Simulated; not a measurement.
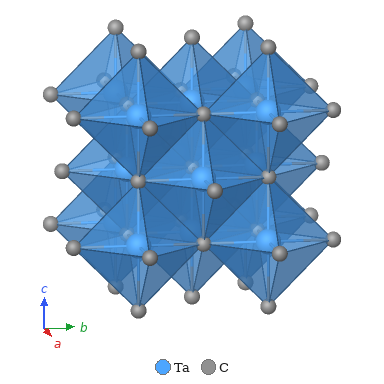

System: TaC, space group Fm-3m (No. 225). The picture shows the conventional cell.

Starting cell:
```
Ta C
1.0
     0.00000    2.21990    2.21990
     2.21990    0.00000    2.21990
     2.21990    2.21990    0.00000
Ta C
1 1
Direct
  0.00000 0.00000 0.00000
  0.50000 0.50000 0.50000
```

Method: volume, enthalpy and cell of a crystal along a series of hydrostatic pressures at zero temperature, keeping its symmetry; changes are against the given cell; the k mesh follows the cell and the gap; plane waves with PAW datasets, Γ-centred k mesh. Level: PBEsol, no spin polarisation.

- wave cutoff: 420 eV
- occupations: Gaussian
- k mesh at zero pressure: 16×16×16
- smearing width at zero pressure: 0.1 eV

The change of b equals the change of a; the change of c equals the change of a.

Describe the result: the volume change and change of a against applied pressure. The applied pressure takes the values −3, 0, 3, 8, 15, 30, 60 GPa.

The volume change falls from 0.89 % at applied pressure −3 GPa to −12.40 % at 60 GPa. The change of a falls from 0.30 % at applied pressure −3 GPa to −4.32 % at 60 GPa. The solid is metallic at every point.

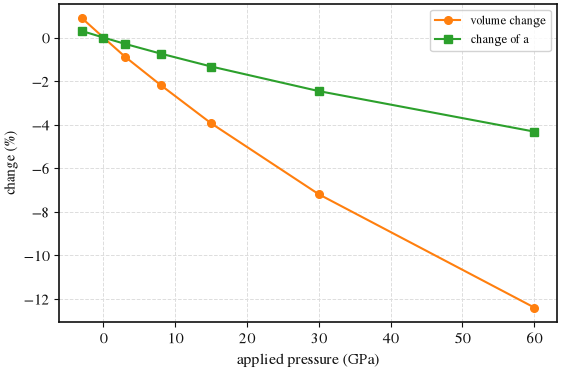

Caveats: far from the equilibrium volume.

Cost: 7 timed runs behind this (inputs of 2 atoms) took 3.9 to 15 s of wall time each (median 8.9 s), on 1 to 4 threads of Intel Xeon Platinum 8488C (Sapphire Rapids). Of these: PBEsol cell relaxation, 3.9 s on 4 threads. Launch command of the longest: `dft run input.yaml --threads 1 --pin off --max-ram 2560MiB --backend cpu --events-out ev --progress --plain --runs-dir out`. The hosts were shared, and the program was a development build.
